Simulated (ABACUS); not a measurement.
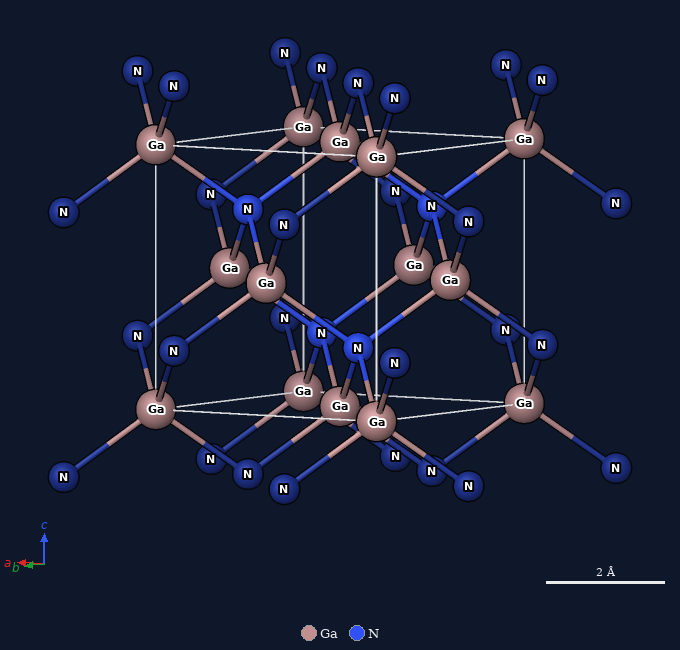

Fig. 1: The input geometry (ball-and-stick view of the cell 4 times as large as that of the calculation, set on its symmetry axes, seen at an oblique angle; neighbours outside the cell are drawn fainter). Near neighbours in the crystal (not all of them lie inside the picture): Ga has 4 N at 1.95 Å; N has 4 Ga at 1.95 Å.

GaN: band-structure run

GaN (F-43m, 2 atoms in the cell), computed with Kohn-Sham DFT of a periodic cell, r2SCAN, SG15 ONCV 1.2 PBE, no spin polarisation (ABACUS 3.10.1).

The structure derives from a Materials Project entry. It belongs to a series of runs on one base structure; here: bands on the converged density.

The input
```
INPUT_PARAMETERS
suffix              GaN
calculation         nscf
basis_type          lcao
pseudo_dir          ./
orbital_dir         ./
symmetry            -1
dft_functional      MGGA_X_R2SCAN+MGGA_C_R2SCAN
ecutwfc             100.0
pseudo_rcut         10
nspin               1
nbands              19
ks_solver           genelpa
smearing_method     fd
smearing_sigma      0.00367493
scf_thr             1e-07
scf_nmax            100
mixing_type         broyden
mixing_beta         0.7
mixing_tau          1
init_chg            file
out_band            1
```

File STRU
```
ATOMIC_SPECIES
Ga 69.7230 Ga_ONCV_PBE-1.2.upf
N 14.0070 N_ONCV_PBE-1.2.upf

NUMERICAL_ORBITAL
Ga_confined-atom_8au_2s2p2d.orb
N_confined-atom_6au_2s2p1d.orb

LATTICE_CONSTANT
1.8897261246

LATTICE_VECTORS
0.0000000000 2.2535006075 2.2535006075
2.2535006075 0.0000000000 2.2535006075
2.2535006075 2.2535006075 0.0000000000

ATOMIC_POSITIONS
Direct

Ga
0.0
1
0.0000000000 0.0000000000 0.0000000000 1 1 1

N
0.0
1
0.2500000000 0.2500000000 0.2500000000 1 1 1
```

File KPT
```
K_POINTS
12
Line
0.00000000 0.00000000 0.00000000 10 // G
0.50000000 0.00000000 0.50000000 10 // X
0.50000000 0.25000000 0.75000000 10 // W
0.37500000 0.37500000 0.75000000 10 // K
0.00000000 0.00000000 0.00000000 10 // G
0.50000000 0.50000000 0.50000000 10 // L
0.62500000 0.25000000 0.62500000 10 // U
0.50000000 0.25000000 0.75000000 10 // W
0.50000000 0.50000000 0.50000000 10 // L
0.37500000 0.37500000 0.75000000 1 // K
0.62500000 0.25000000 0.62500000 10 // U
0.50000000 0.00000000 0.50000000 1 // X
```

Launch command:
```bash
OMP_NUM_THREADS=1 mpirun -np 4 abacus > log
```

The program's output
```
ABACUS v3.10.1

               Atomic-orbital Based Ab-initio Computation at UStc

 ------------------------------------------------------------------------------------

 READING GENERAL INFORMATION
                           global_out_dir = OUT.GaN/
                           global_in_card = INPUT
                               pseudo_dir = ./
                              orbital_dir = ./
                                    DSIZE = 4
                                    GSIZE = 1

 READING UNITCELL INFORMATION
                                    ntype = 2
                  lattice constant (Bohr) = 1.88973
              lattice constant (Angstrom) = 1

 READING ATOM TYPE 1
                               atom label = Ga
                      L=0, number of zeta = 2
                      L=1, number of zeta = 2
                      L=2, number of zeta = 2
             number of atom for this type = 1

 READING ATOM TYPE 2
                               atom label = N
                      L=0, number of zeta = 2
                      L=1, number of zeta = 2
                      L=2, number of zeta = 1
             number of atom for this type = 1

                        TOTAL ATOM NUMBER = 2
DIRECT COORDINATES
    atom                   x                   y                   z     mag                  vx                  vy                  vz
taud_Ga1            0.0000000000        0.0000000000        0.0000000000  0.0000        0.0000000000        0.0000000000        0.0000000000
taud_N1            0.2500000000        0.2500000000        0.2500000000  0.0000        0.0000000000        0.0000000000        0.0000000000

                          Volume (Bohr^3) = 154.454
                             Volume (A^3) = 22.8877

 Lattice vectors: (Cartesian coordinate: in unit of a_0)
                   +0             +2.2535             +2.2535
              +2.2535                  +0             +2.2535
              +2.2535             +2.2535                  +0
 Reciprocal vectors: (Cartesian coordinate: in unit of 2 pi/a_0)
            -0.221877           +0.221877           +0.221877
            +0.221877           -0.221877           +0.221877
            +0.221877           +0.221877           -0.221877
 The esolver type has been set to : ksdft_lcao

                PAO radial cut off (Bohr) = 10

 Read in pseudopotential file is Ga_ONCV_PBE-1.2.upf
                     pseudopotential type = NC
          exchange-correlation functional = PBE
                 nonlocal core correction = 0
                        valence electrons = 13
                                     lmax = 2
                           number of zeta = 0
                     number of projectors = 6
                           L of projector = 0
                           L of projector = 0
                           L of projector = 1
                           L of projector = 1
                           L of projector = 2
                           L of projector = 2
 XC functional updated to : MGGA_X_R2SCAN+MGGA_C_R2SCAN
          exchange-correlation functional = MGGA_X_R2SCAN+MGGA_C_R2SCAN
                PAO radial cut off (Bohr) = 10

 Read in pseudopotential file is N_ONCV_PBE-1.2.upf
                     pseudopotential type = NC
          exchange-correlation functional = PBE
                 nonlocal core correction = 0
                        valence electrons = 5
                                     lmax = 1
                           number of zeta = 0
                     number of projectors = 4
                           L of projector = 0
                           L of projector = 0
                           L of projector = 1
                           L of projector = 1
 XC functional updated to : MGGA_X_R2SCAN+MGGA_C_R2SCAN
          exchange-correlation functional = MGGA_X_R2SCAN+MGGA_C_R2SCAN
     initial pseudo atomic orbital number = 0

 SETUP THE ELECTRONS NUMBER
            electron number of element Ga = 13
      total electron number of element Ga = 13
             electron number of element N = 5
       total electron number of element N = 5
            AUTOSET number of electrons:  = 18
                           occupied bands = 9
                                   NLOCAL = 31
                                   NBANDS = 19
                                   NBANDS = 19
                                   NLOCAL = 31

%%%%%%%%%%%%%%%%%%%%%%%%%%%%%%%%%%%%%%%%%%%%%%%%%%%%%%%%%%%%%%%%%%%%%%%%%%%%%%%%%%%%%%%%%%%%%%%%%%%%%%%%%%
 Warning: the number of valence electrons in pseudopotential > 3 for Ga: [Ar] 3d10 4s2 4p1
 Pseudopotentials with additional electrons can yield (more) accurate outcomes, but may be less efficient.
 If you're confident that your chosen pseudopotential is appropriate, you can safely ignore this warning.
%%%%%%%%%%%%%%%%%%%%%%%%%%%%%%%%%%%%%%%%%%%%%%%%%%%%%%%%%%%%%%%%%%%%%%%%%%%%%%%%%%%%%%%%%%%%%%%%%%%%%%%%%%

 SETUP THE PLANE WAVE BASIS
 energy cutoff for charge/potential (unit:Ry) = 400
            fft grid for charge/potential = [ 40, 40, 40 ]
                        fft grid division = [ 5, 5, 5 ]
        big fft grid for charge/potential = [ 8, 8, 8 ]
                                     nbxx = 128
                                     nrxx = 16000

 SETUP PLANE WAVES FOR CHARGE/POTENTIAL
                    number of plane waves = 20827
                         number of sticks = 1003

 PARALLEL PW FOR CHARGE/POTENTIAL
     PROC   COLUMNS(POT)             PW
        1            251           5208
        2            251           5208
        3            251           5206
        4            250           5205
 --------------- sum -------------------
        4           1003          20827
                            number of |g| = 244
                                  max |g| = 35.9867
                                  min |g| = 0.393835

----------- Double Check Mixing Parameters Begin ------------
mixing_type: broyden
mixing_beta: 0.7
mixing_gg0: 1
mixing_gg0_min: 0.1
mixing_ndim: 8
----------- Double Check Mixing Parameters End ------------

 SETUP K-POINTS
                                    nspin = 1
                                   nkstot = 102
K-POINTS DIRECT COORDINATES
 KPOINTS    DIRECT_X    DIRECT_Y    DIRECT_Z  WEIGHT
       1  0.00000000  0.00000000  0.00000000  1.0000
       2  0.05000000  0.00000000  0.05000000  1.0000
       3  0.10000000  0.00000000  0.10000000  1.0000
       4  0.15000000  0.00000000  0.15000000  1.0000
       5  0.20000000  0.00000000  0.20000000  1.0000
       6  0.25000000  0.00000000  0.25000000  1.0000
       7  0.30000000  0.00000000  0.30000000  1.0000
       8  0.35000000  0.00000000  0.35000000  1.0000
       9  0.40000000  0.00000000  0.40000000  1.0000
      10  0.45000000  0.00000000  0.45000000  1.0000
      11  0.50000000  0.00000000  0.50000000  1.0000
      12  0.50000000  0.02500000  0.52500000  1.0000
      13  0.50000000  0.05000000  0.55000000  1.0000
      14  0.50000000  0.07500000  0.57500000  1.0000
      15  0.50000000  0.10000000  0.60000000  1.0000
      16  0.50000000  0.12500000  0.62500000  1.0000
      17  0.50000000  0.15000000  0.65000000  1.0000
      18  0.50000000  0.17500000  0.67500000  1.0000
      19  0.50000000  0.20000000  0.70000000  1.0000
      20  0.50000000  0.22500000  0.72500000  1.0000
      21  0.50000000  0.25000000  0.75000000  1.0000
      22  0.48750000  0.26250000  0.75000000  1.0000
      23  0.47500000  0.27500000  0.75000000  1.0000
      24  0.46250000  0.28750000  0.75000000  1.0000
      25  0.45000000  0.30000000  0.75000000  1.0000
      26  0.43750000  0.31250000  0.75000000  1.0000
      27  0.42500000  0.32500000  0.75000000  1.0000
      28  0.41250000  0.33750000  0.75000000  1.0000
      29  0.40000000  0.35000000  0.75000000  1.0000
      30  0.38750000  0.36250000  0.75000000  1.0000
[... 72 further k points ...]

           k-point number in this process = 102
       minimum distributed K point number = 102

[... K-POINTS CARTESIAN COORDINATES: 102 rows ...]

[... K-POINTS DIRECT COORDINATES: 102 rows ...]

 SETUP PLANE WAVES FOR WAVE FUNCTIONS
     energy cutoff for wavefunc (unit:Ry) = 100
              fft grid for wave functions = [ 40, 40, 40 ]
                    number of plane waves = 3287
                         number of sticks = 295

 PARALLEL PW FOR WAVE FUNCTIONS
     PROC   COLUMNS(POT)             PW
        1             74            823
        2             73            821
        3             74            821
        4             74            822
 --------------- sum -------------------
        4            295           3287

 SET NONLOCAL PSEUDOPOTENTIAL PROJECTORS
 SET NONLOCAL PSEUDOPOTENTIAL PROJECTORS
 max number of nonlocal projetors among all species is 6

 -------------------------------------------
 NONSELF-CONSISTENT
 -------------------------------------------

 SETUP SEARCHING RADIUS FOR PROGRAM TO SEARCH ADJACENT ATOMS
                  longest orb rcut (Bohr) = 8
   longest nonlocal projector rcut (Bohr) = 2.5
                     search radius (Bohr) = 21
              searching radius is (Bohr)) = 21
         searching radius unit is (Bohr)) = 1.89
                         PeriodicBoundary = 1
                        Radius(unit:lat0) = 11.1
                                   glayer = [ 6, 6, 6 ]
                             glayer_minus = [ 5, 5, 5 ]

Find the coordinate range of the input atom(unit:lat0).
                                  min_tau = [ -22.5, -22.5, -22.5 ]
                                  max_tau = [ 23.7, 23.7, 23.7 ]
                                BoxNumber = [ 11, 11, 11 ]

 SETUP EXTENDED REAL SPACE GRID FOR GRID INTEGRATION
                          real space grid = [ 40, 40, 40 ]
                 big cell numbers in grid = [ 8, 8, 8 ]
             meshcell numbers in big cell = [ 5, 5, 5 ]
                        extended fft grid = [ 14, 14, 14 ]
                dimension of extened grid = [ 37, 37, 37 ]
                            UnitCellTotal = 125
              Atom number in sub-FFT-grid = 2
    Local orbitals number in sub-FFT-grid = 31
                                ParaV.nnr = 43192
                                 init_chg = file
 try to read charge from file
 Read in the charge density: OUT.GaN//GaN-CHARGE-DENSITY.restart
 try to read kinetic energy density from file
 Read in the kinetic energy density: OUT.GaN//GaN-TAU-DENSITY.restart

 LCAO ALGORITHM --------------- ION=   1  ELEC=   1--------------------------------
[... levels at 102 k points of this process ...]

 Density error is 0.00000000000
----------------------------------------------------------
     Energy           Rydberg                 eV
----------------------------------------------------------
 E_KohnSham     -150.0651245525      -2041.7407649931
 E_KS(sigma->0) -150.0651245525      -2041.7407649931
 E_Harris       -150.0651245525      -2041.7407649931
 E_band         0.3846080585         5.2328610925
 E_one_elec     -53.4988721743       -727.8894981436
 E_Hartree      42.1439359454        573.3976650043
 E_xc           -22.0358712074       -299.8134088144
 E_Ewald        -116.6743171162      -1587.4355230393
 E_entropy(-TS) -0.0000000000        -0.0000000001
 E_descf        0.0000000000         0.0000000000
 E_exx          0.0000000000         0.0000000000
 E_Fermi        0.8538528591         11.6172641376
----------------------------------------------------------

 charge density convergence is achieved
 final etot is -2041.7407650 eV
 EFERMI = 11.617264138 eV

 STATE ENERGY(eV) AND OCCUPATIONS    NSPIN == 1
 1/102 kpoint (Cartesian) = 0.0000 0.0000 0.0000 (668 pws)
       1       -6.49786      0.0196078
       2       -3.06266      0.0196078
       3       -3.06266      0.0196078
       4       -3.06266      0.0196078
       5       -2.68785      0.0196078
       6       -2.68785      0.0196078
       7        10.4869      0.0196078
       8        10.4869      0.0196078
       9        10.4869      0.0196078
      10        12.6354    2.81407e-11
      11        21.1911    1.36474e-85
      12        21.1911    1.36474e-85
      13        21.1911    1.36474e-85
      14        31.1077        0.00000
      15        31.1077        0.00000
      16        31.1093        0.00000
      17        32.3235        0.00000
      18        32.3235        0.00000
      19        32.3235        0.00000

 2/102 kpoint (Cartesian) = 0.0000 0.022188 0.0000 (670 pws)
       1       -6.49184      0.0196078
       2       -3.05610      0.0196078
       3       -3.05536      0.0196078
       4       -3.05536      0.0196078
       5       -2.69102      0.0196078
       6       -2.68580      0.0196078
       7        10.0974      0.0196078
       8        10.3962      0.0196078
       9        10.3962      0.0196078
      10        13.0207    1.26628e-14
      11        20.9530    1.59770e-83
      12        21.2988    1.58296e-86
      13        21.2988    1.58296e-86
      14        29.4920        0.00000
      15        30.7654        0.00000
      16        31.1763        0.00000
      17        32.5775        0.00000
      18        32.5775        0.00000
      19        33.7869        0.00000

 3/102 kpoint (Cartesian) = 0.0000 0.044375 0.0000 (666 pws)
       1       -6.39307      0.0196078
       2       -3.03451      0.0196078
       3       -3.03395      0.0196078
       4       -3.03395      0.0196078
       5       -2.69919      0.0196078
       6       -2.67982      0.0196078
       7        9.32498      0.0196078
       8        10.1408      0.0196078
       9        10.1408      0.0196078
      10        13.8006    2.12905e-21
      11        20.3401    3.36681e-78
      12        21.6059    3.40322e-89
      13        21.6059    3.40322e-89
      14        27.4587        0.00000
      15        31.3834        0.00000
      16        31.3896        0.00000
      17        33.3161        0.00000
      18        33.3161        0.00000
      19        35.3382        0.00000

 4/102 kpoint (Cartesian) = 0.0000 0.066563 0.0000 (663 pws)
       1       -6.22061      0.0196078
       2       -2.99989      0.0196078
       3       -2.99989      0.0196078
       4       -2.99355      0.0196078
       5       -2.70681      0.0196078
       6       -2.67054      0.0196078
       7        8.48121      0.0196078
       8        9.76331      0.0196078
       9        9.76331      0.0196078
      10        14.6134    1.85551e-28
      11        19.5545    2.24201e-71
      12        22.0698        0.00000
      13        22.0698        0.00000
      14        25.6205        0.00000
      15        31.7336        0.00000
      16        32.5651        0.00000
      17        34.4606        0.00000
      18        34.4606        0.00000
      19        36.6126        0.00000

 5/102 kpoint (Cartesian) = 0.0000 0.088751 0.0000 (659 pws)
       1       -6.00120      0.0196078
       2       -2.95562      0.0196078
       3       -2.95562      0.0196078
       4       -2.93602      0.0196078
       5       -2.69472      0.0196078
       6       -2.65885      0.0196078
       7        7.64030      0.0196078
       8        9.31717      0.0196078
       9        9.31717      0.0196078
      10        15.2766    3.22258e-34
      11        18.7817    1.15495e-64
      12        22.6348        0.00000
      13        22.6348        0.00000
      14        24.1672        0.00000
      15        32.2343        0.00000
      16        33.8110        0.00000
      17        35.8771        0.00000
      18        35.8771        0.00000
      19        37.8234        0.00000

 6/102 kpoint (Cartesian) = 0.0000 0.11094 0.0000 (656 pws)
       1       -5.76406      0.0196078
       2       -2.90458      0.0196078
       3       -2.90458      0.0196078
       4       -2.89553      0.0196078
       5       -2.64593      0.0196078
       6       -2.60870      0.0196078
       7        6.81964      0.0196078
       8        8.85495      0.0196078
       9        8.85495      0.0196078
      10        15.5901    6.09228e-37
      11        18.2036    1.21465e-59
      12        23.2084        0.00000
      13        23.2482        0.00000
      14        23.2482        0.00000
      15        32.8963        0.00000
      16        34.6624        0.00000
      17        37.4116        0.00000
      18        37.4116        0.00000
      19        39.3961        0.00000

[... levels at 96 further k points ...]

 --------------------------------------------
 !FINAL_ETOT_IS -2041.740764993108 eV
 --------------------------------------------

 Output bands in file: OUT.GaN/BANDS_1.dat
```

Standard output
```
ABACUS v3.10.1

               Atomic-orbital Based Ab-initio Computation at UStc

 dft_functional readin is: MGGA_X_R2SCAN+MGGA_C_R2SCAN
 dft_functional in pseudopot file is: PBE
 Please make sure this is what you need
 dft_functional readin is: MGGA_X_R2SCAN+MGGA_C_R2SCAN
 dft_functional in pseudopot file is: PBE
 Please make sure this is what you need

%%%%%%%%%%%%%%%%%%%%%%%%%%%%%%%%%%%%%%%%%%%%%%%%%%%%%%%%%%%%%%%%%%%%%%%%%%%%%%%%%%%%%%%%%%%%%%%%%%%%%%%%%
 Warning: the number of valence electrons in pseudopotential > 3 for Ga: [Ar] 3d10 4s2 4p1
 Pseudopotentials with additional electrons can yield (more) accurate outcomes, but may be less efficient.
 If you're confident that your chosen pseudopotential is appropriate, you can safely ignore this warning.
%%%%%%%%%%%%%%%%%%%%%%%%%%%%%%%%%%%%%%%%%%%%%%%%%%%%%%%%%%%%%%%%%%%%%%%%%%%%%%%%%%%%%%%%%%%%%%%%%%%%%%%%%

 UNIFORM GRID DIM        : 40 * 40 * 40
 UNIFORM GRID DIM(BIG)   : 8 * 8 * 8
func,idMGGA_X_R2SCAN 497
func,idMGGA_C_R2SCAN 498
 ---------------------------------------------------------
 ---------------------------------------------------------
 SPIN    KPOINTS         PROCESSORS  THREADS     NBASE
 1       102             4           4           31
 ---------------------------------------------------------
 Use Systematically Improvable Atomic bases
 ---------------------------------------------------------
 ELEMENT ORBITALS        NBASE       NATOM       XC
 Ga      2s2p2d-8au      18          1
 N       2s2p1d-6au      13          1
 ---------------------------------------------------------
 Initial plane wave basis and FFT box
 ---------------------------------------------------------
 -------------------------------------------
 NONSELF-CONSISTENT :
 -------------------------------------------
 START CHARGE      : file
 ITER       ETOT/eV          EDIFF/eV         DRHO         DKIN     TIME/s
 GE1     -2.04174076e+03   0.00000000e+00   0.0000e+00   0.0000e+00   1.01
```

Key numbers

- outcome: converged
- space group (tolerance 0.01 Å): F-43m (216)
- electrons treated: 18
- Fermi energy of the self-consistent step: 11.592 eV
- gap on the band path: 2.15 eV
- hardware: 4 threads of Intel Xeon (Sapphire Rapids), 16 GiB of memory available, shared host
- wall time: 1.3 s (CPU time 5.2 s)
- peak memory: 0.36 GiB

Remarks

Points of doubt noted for this run: home made orbitals.
